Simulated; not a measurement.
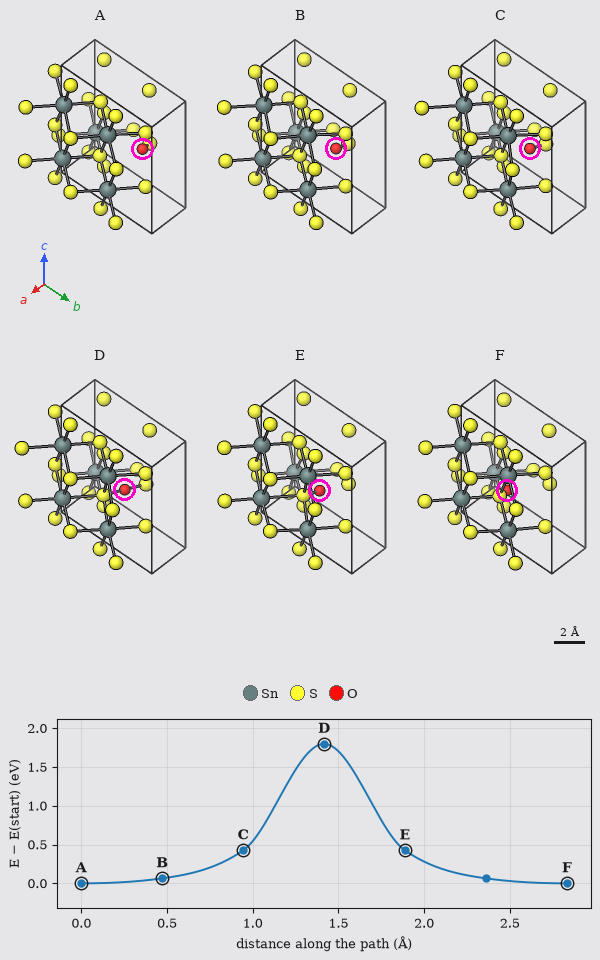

NEB run on a defect cell of composition Sn₄S₈O (13 atoms in the cell). Images are numbered from 0 (start) to 6 (end). Frames A to F are images 0, 1, 2, 3, 4, 6. A ball-and-stick model of the simulation cell (origin moved), seen slightly off an axis. The moving atom is ringed, with any periodic copies. Bonds to atoms that aren't drawn are left out.

Level of theory: DFT PBE, scalar-relativistic, plane waves, PAW.

Input file:
```yaml
crystal:
  lattice:
    - [0.0, 0.0, 6.8276761428]
    - [-3.703124914, -6.4140004978, 0.0]
    - [7.406249828, 0.0, 0.0]
  atoms:
    - { symbol: Sn, position: [-0.0079601603, 0.5096943593, 0.0048814953] }
    - { symbol: Sn, position: [0.0030469987, 0.5000058227, 0.5000365377] }
    - { symbol: Sn, position: [-0.0078985206, -0.0048945446, 0.0049299603] }
    - { symbol: Sn, position: [-0.0079477907, -0.004901933, 0.4902539796] }
    - { symbol: S, position: [0.2021440334, 0.1666165321, 0.8333206086] }
    - { symbol: S, position: [0.2164733842, 0.1647871758, 0.332445724] }
    - { symbol: S, position: [0.2164681525, 0.6675684956, 0.8352445755] }
    - { symbol: S, position: [0.2164318249, 0.6675883602, 0.3323934898] }
    - { symbol: S, position: [0.7842929522, 0.3349564482, 0.1700257075] }
    - { symbol: S, position: [0.7842567293, 0.3349680201, 0.6650364298] }
    - { symbol: S, position: [0.7714417172, 0.8333275107, 0.1666793914] }
    - { symbol: S, position: [0.7842989321, 0.8299965481, 0.6650658695] }
    - { symbol: O, position: [0.4223478471, 0.1666306483, -0.166720314] }
basis:
  ecutwfc: 420
  xc_grid: 2
kpoints:
  mp_grid: { grid: [2, 2, 2], shift: [0.0, 0.0, 0.0] }
hamiltonian:
  xc: pbe
scf:
  occupations: { method: gaussian, width: 0.02 }
output:
  forces: true
neb:
  images: 5
  f_tol: 0.05
  max_iterations: 70
  order_check: false
  final_atoms:
    - { symbol: Sn, position: [-0.0030469987, 0.5000365377, 3.0715e-05] }
    - { symbol: Sn, position: [0.0079477907, 0.4902539796, 0.4951559126] }
    - { symbol: Sn, position: [0.0078985206, 0.0049299603, 0.0098245049] }
    - { symbol: Sn, position: [0.0079601603, 0.0048814953, 0.495187136] }
    - { symbol: S, position: [0.2157070478, 0.1700257075, 0.8350692593] }
    - { symbol: S, position: [0.2285582828, 0.1666793914, 0.3333518807] }
    - { symbol: S, position: [0.2157010679, 0.6650658695, 0.8350693214] }
    - { symbol: S, position: [0.2157432707, 0.6650364298, 0.3300684098] }
    - { symbol: S, position: [0.7835266158, 0.332445724, 0.1676585483] }
    - { symbol: S, position: [0.7835681751, 0.3323934898, 0.6648051295] }
    - { symbol: S, position: [0.7835318475, 0.8352445755, 0.1676760799] }
    - { symbol: S, position: [0.7978559666, 0.8333206086, 0.6667040765] }
    - { symbol: O, position: [0.5776521529, -0.166720314, -0.3333509623] }
```

Command:
```bash
dft run input.yaml --threads 4 --pin off --max-ram 10240MiB --backend cpu --events-out ev --progress --plain --runs-dir out
```

Question: What happens along the path, and what is the barrier?

Answer: The O atom travels furthest, 2.39 Å from end to end, along [1 −2 −1], on a path that bends up to 0.22 Å away from the straight line. At the highest image its nearest neighbour (S) is 1.96 Å away, against 1.50 Å at the start, and the surrounding atoms stand up to 0.30 Å off the mean of their end positions. Breaking: O–S (1.50 → 3.28 Å). Forming: O–S (3.28 → 1.50 Å). The barrier is about 1.80 eV in both directions, with image 3 at the top; the ends have the same energy. The band converged in 8 iterations, with a climbing image at the top.

Limits of the set-up: the periodic images lie only 6.8 Å apart, so the values are limited by the cell's size.

Cost: 2.2 min on 4 threads of Intel(R) Xeon(R) Platinum 8259CL CPU @ 2.50GHz (Skylake/Cascade Lake), on a shared host, peak memory 1.4 GiB.
